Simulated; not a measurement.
# Ti$_{2}$Co: single-point calculation (part 2 of 2)

Continued. System: Ti$_{2}$Co (Fd-3m, 6 atoms in the cell). Method: DFT PBEsol, scalar-relativistic, plane waves, PAW, spin-polarised; cutoff 420 eV, 10×10×10 k-mesh, Gaussian smearing of 0.1 eV, collinear spins. The structure derives from an entry of the Crystallography Open Database. It belongs to a series of runs on one base structure; here: small parallel starting moments.

Geometry of the input (Å; fractional positions):
```
0.0000  3.3650  3.3650
3.3650  0.0000  3.3650
3.3650  3.3650  0.0000
Ti 0.1250  0.1250  0.1250
Ti 0.6250  0.1250  0.1250
Ti 0.1250  0.1250  0.6250
Ti 0.1250  0.6250  0.1250
Co 0.5000  0.5000  0.5000
Co 0.7500  0.7500  0.7500
```

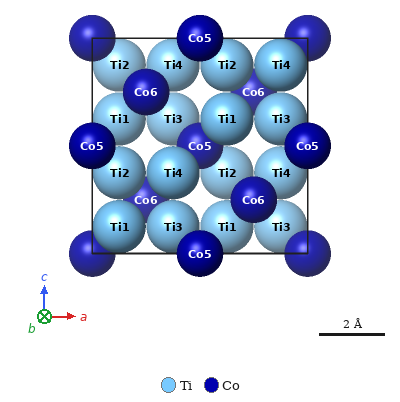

Figure 1. The structure (spheres-only view of the cell 4 times as large as that of the calculation, set on its symmetry axes, along the b axis; atoms are numbered from 1 in the order of the input).

Output, continued:
```
--- Forces (eV/Å), atoms counted from 1 ---
  atom   1  Ti     0.00000000     0.00000000    -0.00000000
  atom   2  Ti     0.00000000    -0.00000000     0.00000000
  atom   3  Ti     0.00000000    -0.00000000    -0.00000000
  atom   4  Ti     0.00000000    -0.00000000    -0.00000000
  atom   5  Co     0.00000000    -0.00000000     0.00000000
  atom   6  Co     0.00000000     0.00000000    -0.00000000
  max |Σ_I F_I| component: 4.63e-18 eV/Å
--- Stress (GPa, compression-positive) ---
       15.991513      -0.000000       0.000000
       -0.000000      15.991513       0.000000
        0.000000      -0.000000      15.991513
  P = ⅓ Tr σ = 15.9915 GPa (159.915 kbar)
--- Band table (eV; the first three rows and the last of 94) ---
  k-point 0 ↑: bands = ["-77.4452", "-77.4412", "-40.8433", "-40.8433", "-40.8433", "-40.8275", "-40.8275", "-40.8275", "-38.9651", "-38.2359", "-38.2359", "-38.2359", "-17.1745", "-15.7138", "-15.7138", "-15.7138", "-15.2401", "-15.2401", "-14.1547", "-14.1547", "-14.1547", "-13.9217", "-13.9217", "-13.9217", "10.5113", "12.6897", "14.3688", "14.3688", "14.3688", "14.7285", "14.7285", "14.7285", "15.3428", "15.3428", "15.7691", "15.7691", "15.7691", "15.8645", "15.8645", "16.9640", "16.9640", "16.9640", "16.9922", "16.9922", "21.0819", "21.0819", "21.0819", "21.3568", "21.3568", "21.3568"]
  k-point 1 ↑: bands = ["-77.4452", "-77.4413", "-40.8434", "-40.8434", "-40.8432", "-40.8277", "-40.8273", "-40.8273", "-38.9524", "-38.2502", "-38.2361", "-38.2361", "-17.1289", "-15.7033", "-15.6924", "-15.6924", "-15.2304", "-15.2304", "-14.1821", "-14.1821", "-14.1547", "-13.9918", "-13.9307", "-13.9307", "10.6306", "12.7983", "14.4007", "14.4007", "14.4088", "14.5647", "14.7753", "14.7753", "15.3701", "15.3701", "15.7826", "15.7826", "15.8115", "15.8928", "15.8928", "16.9489", "16.9604", "16.9604", "17.0337", "17.0337", "20.7472", "20.8602", "20.8602", "21.0642", "21.1136", "21.1136"]
  k-point 2 ↑: bands = ["-77.4450", "-77.4415", "-40.8438", "-40.8438", "-40.8432", "-40.8283", "-40.8270", "-40.8270", "-38.9165", "-38.2902", "-38.2363", "-38.2363", "-17.0034", "-15.6664", "-15.6368", "-15.6368", "-15.1956", "-15.1956", "-14.2696", "-14.2696", "-14.1909", "-14.1545", "-13.9476", "-13.9476", "10.9783", "13.0855", "14.2194", "14.4785", "14.4785", "14.5195", "14.9084", "14.9084", "15.4101", "15.4101", "15.8315", "15.8529", "15.8529", "15.9686", "15.9686", "16.9048", "16.9102", "16.9102", "17.2256", "17.2256", "19.8215", "20.1651", "20.1651", "20.7154", "20.9445", "20.9445"]
  k-point 46 ↓: bands = ["-76.8175", "-76.8175", "-40.2358", "-40.2358", "-40.2240", "-40.2240", "-40.2127", "-40.2127", "-38.5766", "-38.5766", "-38.2049", "-38.2049", "-15.9530", "-15.9530", "-15.2658", "-15.2658", "-14.8941", "-14.8941", "-14.8478", "-14.8478", "-14.4150", "-14.4150", "-14.1071", "-14.1071", "13.5212", "13.5212", "14.5488", "14.5488", "15.3799", "15.3799", "15.5098", "15.5098", "15.9477", "15.9477", "16.0378", "16.0378", "16.4142", "16.4142", "16.8697", "16.8697", "16.9618", "16.9618", "17.9976", "17.9976", "18.4779", "18.4779", "18.9801", "18.9801", "19.7278", "19.7278"]
--- Löwdin populations: 6 sites ---
  site symbol       q [e]    m [muB]
     0     Ti     11.9699     0.0230
     1     Ti     11.9699     0.0230
     2     Ti     11.9699     0.0230
     3     Ti     11.9699     0.0230
     4     Co     16.6783     0.5421
     5     Co     16.6783     0.5421
  spilling = 0.009313 (of n_electrons = 82.000000)
```

File populations.tsv:
```
# site	symbol	l	j	q_up	q_dn
# orbitals = lowdin
# n_electrons = 82.000000
# spilling = 0.009313
0	Ti	0_3S	-	0.929384	0.928522
0	Ti	0_4S	-	0.422301	0.430721
0	Ti	1_3P	-	2.975105	2.975379
0	Ti	2_3D	-	1.669667	1.638846
1	Ti	0_3S	-	0.929384	0.928522
1	Ti	0_4S	-	0.422301	0.430721
1	Ti	1_3P	-	2.975105	2.975379
1	Ti	2_3D	-	1.669667	1.638846
2	Ti	0_3S	-	0.929384	0.928522
2	Ti	0_4S	-	0.422301	0.430721
2	Ti	1_3P	-	2.975105	2.975379
2	Ti	2_3D	-	1.669667	1.638846
3	Ti	0_3S	-	0.929384	0.928522
3	Ti	0_4S	-	0.422301	0.430721
3	Ti	1_3P	-	2.975105	2.975379
3	Ti	2_3D	-	1.669667	1.638846
4	Co	0_3S	-	0.992219	0.992353
4	Co	0_4S	-	0.415636	0.412566
4	Co	1_3P	-	2.998154	2.998244
4	Co	2_3D	-	4.204185	3.664976
5	Co	0_3S	-	0.992219	0.992353
5	Co	0_4S	-	0.415636	0.412566
5	Co	1_3P	-	2.998154	2.998244
5	Co	2_3D	-	4.204185	3.664976
```

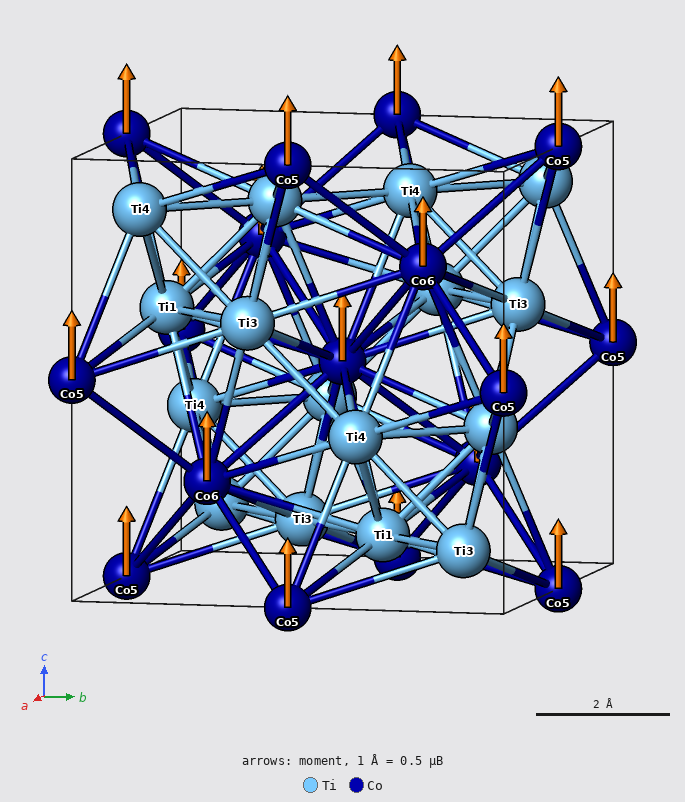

Figure 2. Magnetic moments of the sites as orange arrows (ball-and-stick view of the cell 4 times as large as that of the calculation, set on its symmetry axes, seen slightly off an axis; atoms are numbered from 1 in the order of the input); small moments hardly show. The run is collinear, so the axis drawn is arbitrary. Site moments: Co5, Co6 (0.54 μB). They are counted near the atoms and needn't add up to the moment of the cell.

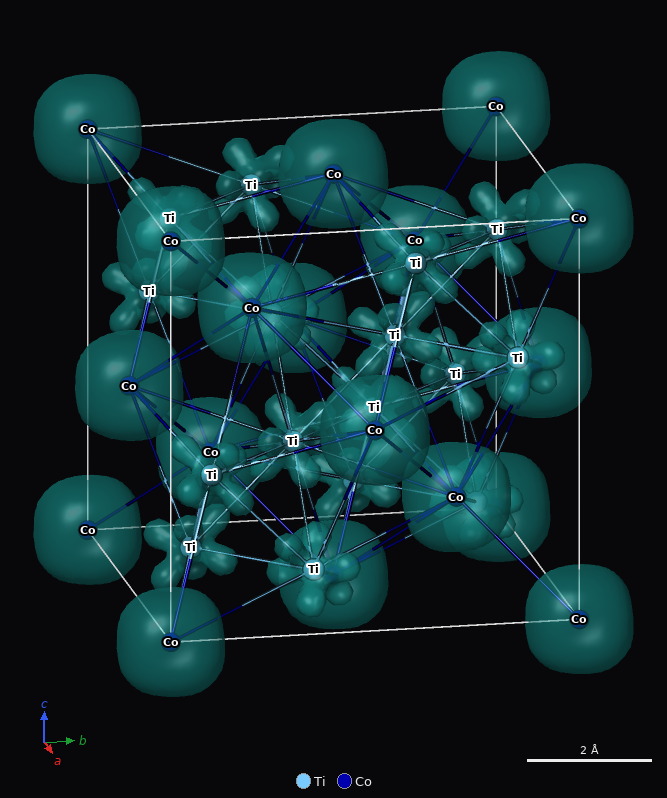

Figure 3. Isosurfaces of the spin density at +0.02 (teal) and −0.02 e/Å³ (pink), seen slightly off an axis. Sticks mark near contacts. The outline is the cell set on symmetry axes. The cell of the calculation (6 atoms) carries 1.1 μB net. Only one sign reaches the isovalue. In a PAW calculation such maps are meaningful between the atoms, not at the nuclei.

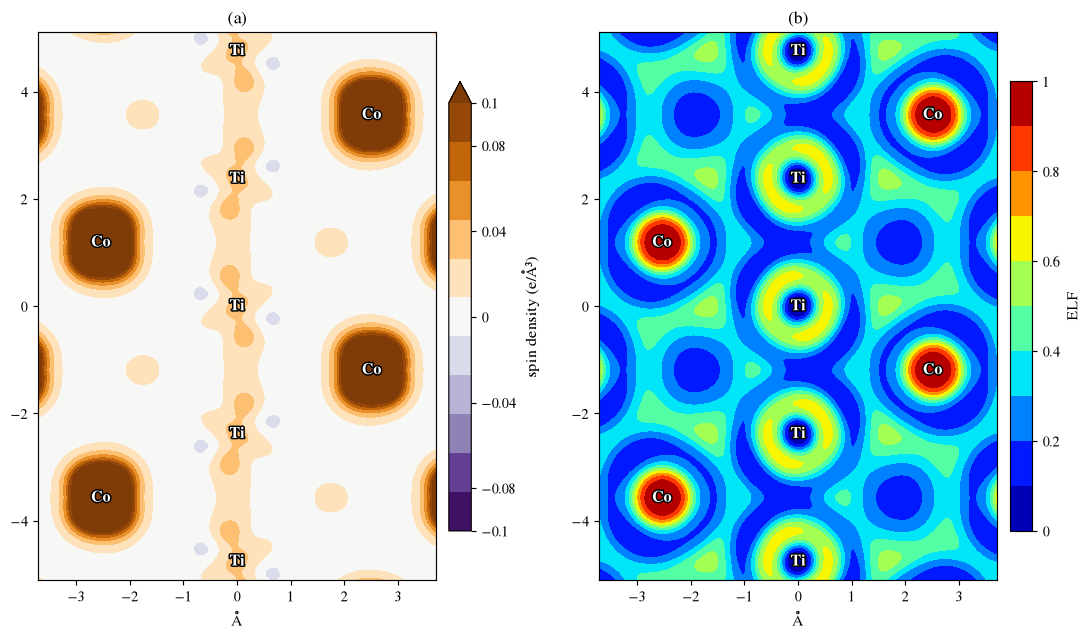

Figure 4. (a) spin density; (b) ELF on the (011) plane of the conventional cell. Ti–Ti (2.38 Å): the ELF is about 0.15 at the midpoint; no shared electron pair. Ti–Co (2.79 Å): the ELF is about 0.30 at the midpoint (no localised pair between them). The strong features right at Ti and Co lie inside the PAW spheres (semicore, d or f shells) and say nothing about bonding. The cell of the calculation (6 atoms) carries 1.1 μB net.

Key numbers:

```csv
quantity,value
outcome,converged
space group (tolerance 0.01 Å),Fd-3m (227)
electrons treated,82
free energy,−20078.6071 eV
Fermi energy,17.064 eV
gap on the k-point mesh,none (metallic)
net moment of the cell,1.14 μB
integrated absolute moment,1.43 μB
pressure,15.99 GPa
largest force (length of the vector),under 0.001 eV/Å
wall time,62 s
peak memory,0.59 GiB
```

The cell is under a pressure of 16.0 GPa at this level, so it is not at its volume of zero pressure.
